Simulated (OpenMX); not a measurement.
**A series of single points on TiRh**

System: TiRh (Pm-3m, 2 atoms in the cell).
Method: Kohn-Sham DFT of a periodic cell, PBE, OpenMX 2013 PBE set, no spin polarisation (OpenMX 3.8.5).

The 7 runs differ only in the geometry, by an even scaling of the cell at fixed fractional positions. The structure derives from a Materials Project entry.

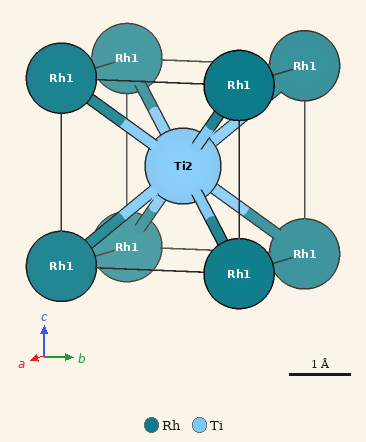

Figure 1. The structure of run 4 (ball-and-stick view of the cell of the calculation, seen slightly off an axis; atoms are numbered from 1 in the order of the input).

**Input of run 4**
```
System.CurrrentDirectory             ./
System.Name                          TiRh
DATA.PATH                            ./DFT_DATA13
level.of.stdout                      1
level.of.fileout                     0
Species.Number                       2
<Definition.of.Atomic.Species
  Rh  Rh7.0-s3p2d2           Rh_PBE13
  Ti  Ti7.0-s3p2d2           Ti_PBE13
Definition.of.Atomic.Species>

Atoms.Number                         2
Atoms.SpeciesAndCoordinates.Unit     FRAC
<Atoms.SpeciesAndCoordinates
    1  Rh    0.0000000000    0.0000000000    0.0000000000   7.500  7.500
    2  Ti    0.5000000000    0.5000000000    0.5000000000   6.000  6.000
Atoms.SpeciesAndCoordinates>

Atoms.UnitVectors.Unit               Ang
<Atoms.UnitVectors
     3.1152020000    0.0000000000    0.0000000000
     0.0000000000    3.1152020000    0.0000000000
     0.0000000000    0.0000000000    3.1152020000
Atoms.UnitVectors>

scf.XcType                           GGA-PBE
scf.SpinPolarization                 off
scf.ElectronicTemperature            580.226
scf.energycutoff                     400.0
scf.maxIter                          100
scf.EigenvalueSolver                 band
scf.Kgrid                            9 9 9
scf.Mixing.Type                      rmm-diisk
scf.Init.Mixing.Weight               0.05
scf.Min.Mixing.Weight                0.001
scf.Max.Mixing.Weight                0.3
scf.Mixing.History                   25
scf.Mixing.StartPulay                8
scf.criterion                        1.0e-8
scf.stress.tensor                    on
MD.Type                              nomd
```

Command:
```bash
openmx TiRh.dat -nt 1 > TiRh.std
```

Run 2 has the same physical settings and fractional positions; its lattice vectors (Å) are:
```
   3.073100    0.000000    0.000000
   0.000000    3.073100    0.000000
   0.000000    0.000000    3.073100
```

**Results, with one run withheld**

| run | volume per atom (Å³) | free energy per atom, from the lowest run given (meV) |
| --- | --- | --- |
| 1 | 14.209 | 43.07 |
| 2 | 14.511 | ? |
| 3 | 14.813 | 5.78 |
| 4 | 15.116 | 0.00 |
| 5 | 15.418 | 1.79 |
| 6 | 15.720 | 10.47 |
| 7 | 16.023 | 25.15 |

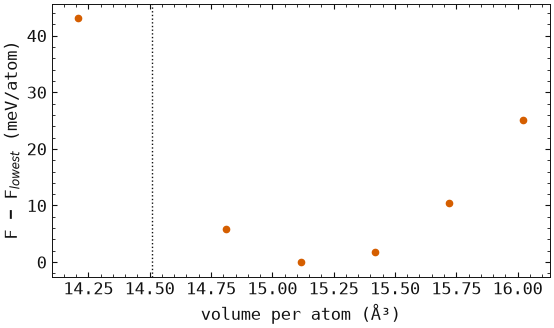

Figure 2. Free energy per atom of the runs given; the dotted line marks run 2.

Estimate the energy of run 2 from the others.

A cubic polynomial in V^(−2/3) (the Birch–Murnaghan form), fitted to the 6 runs given, misses them by at most 0.06 meV per atom. With x = V^(−2/3) − 0.16299 Å⁻², it reads F = −0.19829 − 77.405 x + 7.8292e+05 x² + 3.7011e+05 x³ (meV per atom). At run 2 it gives 19.80 meV per atom, and the run itself gives 19.80. The fit has its minimum at 15.190 Å³ per atom, where V d²F/dV² gives 195 GPa: the bulk modulus at this level, since symmetry fixes the shape and the positions.

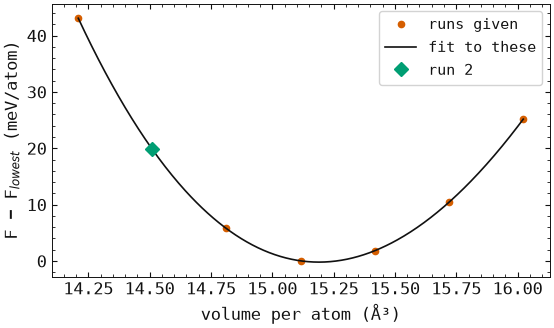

Figure 3. The fit and the withheld run.

**Some lines of the output (run 2)**
```
[...]
  Cell_Volume =    195.851264270979 (Bohr^3)
        Total energy (Hartree) at MD = 1
   kloop=0
   kloop=1
   kloop=364
```

Notes: With a small basis of atomic orbitals these values can differ much from converged plane-wave results.

Timing: 7 timed runs behind this (PBE single point; inputs of 2 atoms) took 84 to 98 s of wall time each (median 93 s), on one thread of Arm Neoverse V2. The hosts were shared, so the times are rough.
